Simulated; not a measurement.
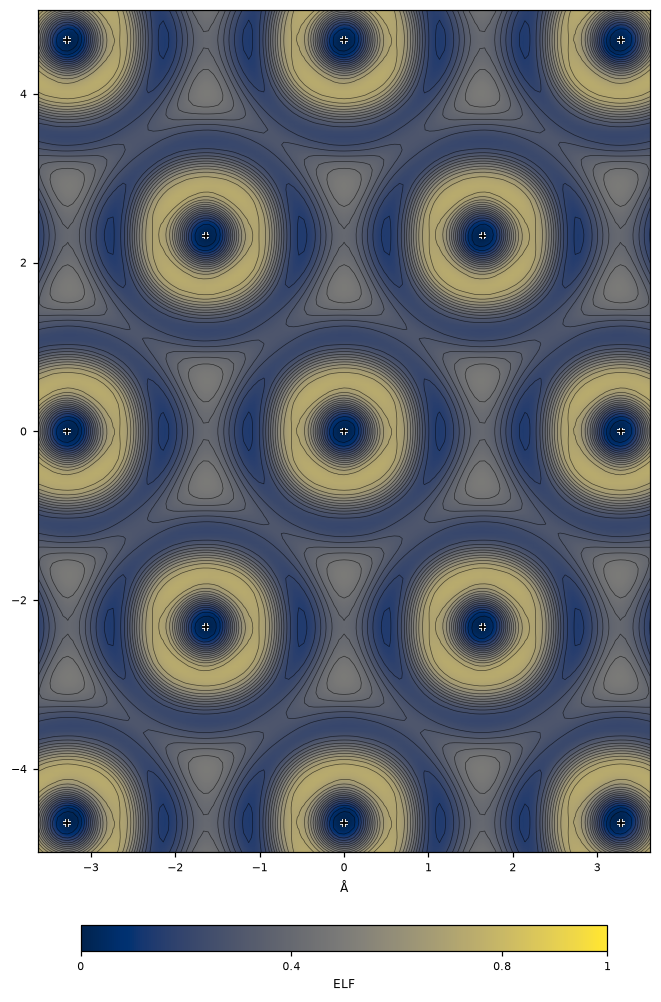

The electron localisation function on a plane through atoms (crosses mark nuclei in the plane).

All numbers below come from DFT PBEsol, scalar-relativistic, plane waves, PAW.

Candidates:
A. Ta, a = 3.28 Å, b = 3.28 Å, c = 3.28 Å, α = 90.00°, β = 90.00°, γ = 90.00°. Space group Im-3m; computed without spin polarisation.
B. GaSb, a = 4.30 Å, b = 4.33 Å, c = 6.09 Å, α = 89.99°, β = 90.00°, γ = 90.00°. Space group Imm2.
C. Ti$_{3}$Al, a = 6.38 Å, b = 6.38 Å, c = 6.38 Å, α = 90.00°, β = 90.00°, γ = 90.00°. Space group Fm-3m; a structure from a database of computed crystals, not necessarily the ambient phase; spin-polarised.

**Which candidate gave the map?**

Candidate A: Ta on the (11̄0) plane of the conventional cell, which holds Ta. Ta–Ta (2.84 Å): the ELF is about 0.30 at the midpoint; no shared electron pair shows on this line.

Timing: 3 timed runs behind this took 3.3 to 57 s of wall time each, on 2 threads of Arm Neoverse V1 or Intel Xeon 6975P-C (Granite Rapids). The hosts were shared with other jobs. The program was a development build.
